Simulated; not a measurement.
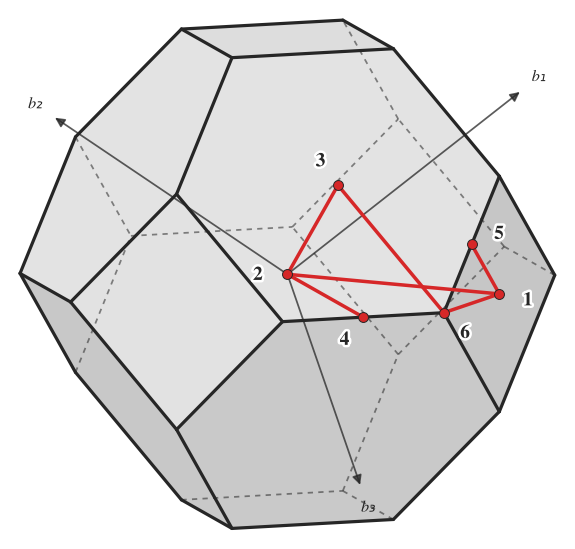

The first Brillouin zone of a face-centred cubic lattice (cF; extended symbol cF2) is drawn with its special points numbered. Crystal: MnN, the end point of a relaxation with DFT PBE, scalar-relativistic, plane waves, PAW. All values are computed from the atomic coordinates in the standard setting (tolerance 0.002 Å).

a = 4.280 Å, b = 4.280 Å, c = 4.280 Å, α = 90.00°, β = 90.00°, γ = 90.00°.

Labels and path follow the convention of Hinuma et al. (2017), as computed by seekpath; the arrows show the directions of the reciprocal primitive vectors b₁, b₂, b₃, in which coordinates are given.

Which special point is each number?

Answer.
```
no.  label      coordinates
  1      X    (1/2, 0, 1/2)
  2      Γ        (0, 0, 0)
  3      L  (1/2, 1/2, 1/2)
  4      K  (3/8, 3/8, 3/4)
  5      U  (5/8, 1/4, 5/8)
  6      W  (1/2, 1/4, 3/4)
```

Timing: a run of the PBE cell relaxation behind this (2 atoms in its input) took 21 s of wall time on 4 threads of Intel Xeon 6975P-C (Granite Rapids), with a peak memory of 0.46 GiB. The host was shared, and the program was a development build.
